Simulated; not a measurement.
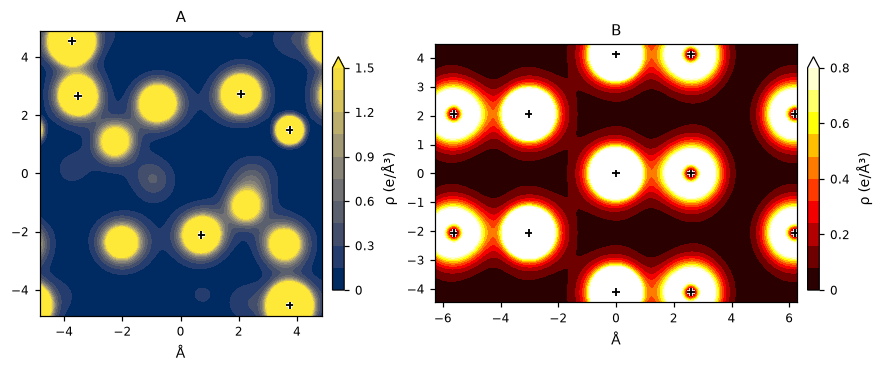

The valence charge density (pseudo) of 2 systems, each on a plane through atoms (crosses mark nuclei in the plane).

These are results of an electronic-structure code, DFT PBE, scalar-relativistic, plane waves, PAW, not measurements.

System 1: LiNbO₃, the (11̄0) plane of the calculation cell. Space group R3c; a structure from a database of computed crystals, not necessarily the ambient phase.

```
CELL_PARAMETERS angstrom
5.18978 0.00015 -0.00085
2.59465 4.90609 0.00636
0.00151 2.73319 8.56338
ATOMIC_POSITIONS crystal
Li 0.43977 0.12048 0.14658
Li 0.93975 0.12050 0.64658
Li 0.18976 0.62049 0.39659
Li 0.68976 0.62049 0.89659
Nb 0.01793 0.96417 0.00598
Nb 0.51793 0.96416 0.50598
Nb 0.76793 0.46417 0.25597
Nb 0.26793 0.46417 0.75597
O 0.73585 0.77580 0.36631
O 0.79362 0.77583 0.06102
O 0.30680 0.77582 0.18477
O 0.18056 0.27580 0.31101
O 0.66738 0.27581 0.43477
O 0.23584 0.77581 0.86630
O 0.73834 0.27582 0.11630
O 0.29362 0.77582 0.56102
O 0.80680 0.77581 0.68477
O 0.68055 0.27581 0.81102
O 0.16737 0.27581 0.93476
O 0.23834 0.27583 0.61630
```

System 2: SnS, the (100) plane of the conventional cell. Space group Cmcm.

Which map belongs to which system?

Panel A is system 1, LiNbO₃: the plane holds Li, Nb and O. Nb–O (1.88 Å): ρ at the midpoint is about 1.2 e/Å³. Panel B is system 2, SnS: the plane holds Sn and S. Sn–S (2.60 Å): ρ at the midpoint is about 0.42 e/Å³.

Timing: of two timed runs behind this (PBE single point; inputs of 4 to 20 atoms), the shorter needed 18 s of wall time and the longer 5 min, on 4 threads of Intel Xeon Platinum 8259CL (Skylake/Cascade Lake) or Intel Xeon at 2.7 GHz. Launch command: `dft run input.yaml --threads 4 --pin off --max-ram 10240MiB --backend cpu --events-out ev --progress --plain --runs-dir out`. The hosts were shared, so the times are rough. The program was a development build.
